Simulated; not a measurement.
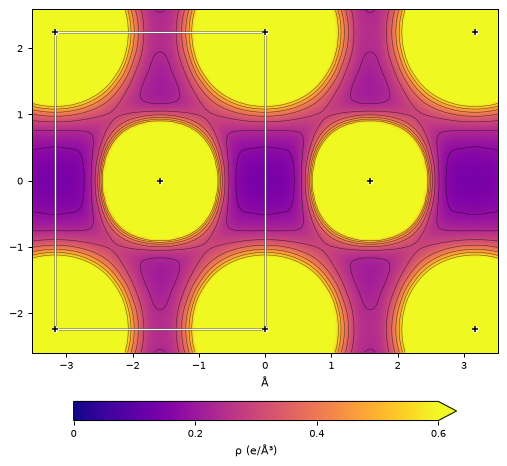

The valence charge density (pseudo) on a plane through atoms (crosses mark nuclei in the plane).

All numbers below come from Kohn-Sham DFT of a periodic cell, HSE06, built-in PAW.

Candidates:
A. AlRu, a = 3.03 Å, b = 3.03 Å, c = 3.03 Å, α = 90.00°, β = 90.00°, γ = 90.00°. Space group Pm-3m; computed pressure about −12 GPa in this cell.
B. TiPt, a = 3.17 Å, b = 3.17 Å, c = 3.17 Å, α = 90.00°, β = 90.00°, γ = 90.00°. Space group Pm-3m; computed pressure about −3 GPa in this cell.

Which system is this?

Answer. Candidate B: TiPt on the (101̄) plane of the conventional cell, which holds Pt and Ti. Ti–Pt (2.75 Å): the density is about 0.33 e/Å³ at the midpoint, with its minimum of 0.3 e/Å³ about 1.2 Å from Ti.

Of two timed runs behind this (HSE06 single point; inputs of 2 atoms), the shorter took 18 s of wall time and the longer 21 s, on one NVIDIA H100 GPU, with 2 threads of AMD EPYC 7R13 (Zen 3). The hosts were shared, and the program was a development build.
